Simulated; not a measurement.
The coordinates of a crystal:

```xyz
6
Lattice="-3.2712 0.0000 0.0000 -1.6356 -2.8329 0.0000 0.0000 0.0000 17.7207" Properties=species:S:1:pos:R:3 pbc="T T T"
W    -1.6356   -0.9443   12.1655
W    -3.2712   -1.8886    5.5552
Se   -1.6356   -0.9443    3.8812
Se   -3.2712   -1.8886   10.4916
Se   -1.6356   -0.9443    7.2291
Se   -3.2712   -1.8886   13.8394
```

> What does this file describe?

Chemical formula WSe$_{2}$. Cell content 2 W, 4 Se; Z = 2. Each W has six Se in a trigonal prismatic arrangement at 2.52 Å. Each Se has three W in a trigonal pyramidal arrangement at 2.52 Å. Some metal-metal contacts may not be counted. The contacts within bonding distance build WSe2 layers parallel to (001).

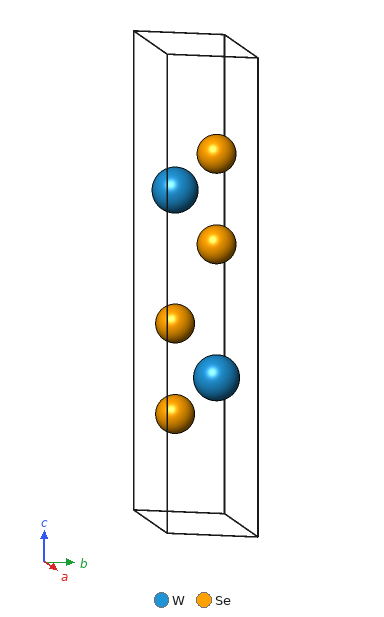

The crystal in a spheres-only representation, seen slightly off an axis. Lines trace the edges of the simulation cell. Colours: tungsten blue, selenium orange.

Starting structure: a structure as deposited in the Crystallography Open Database. The crystal was then opened or pressed together across a cut. A calculation with the program used it as input.

Timing: the PBEsol single point behind this (6 atoms in its input) needed 7.1 s on 2 threads of AMD EPYC 7R43 (Zen 3), with a peak memory of 0.58 GiB. The command was `dft run input.yaml --threads 2 --pin off --max-ram 5120MiB --backend cpu --events-out ev --progress --plain --runs-dir out`. The host was shared, and the program was a development build.
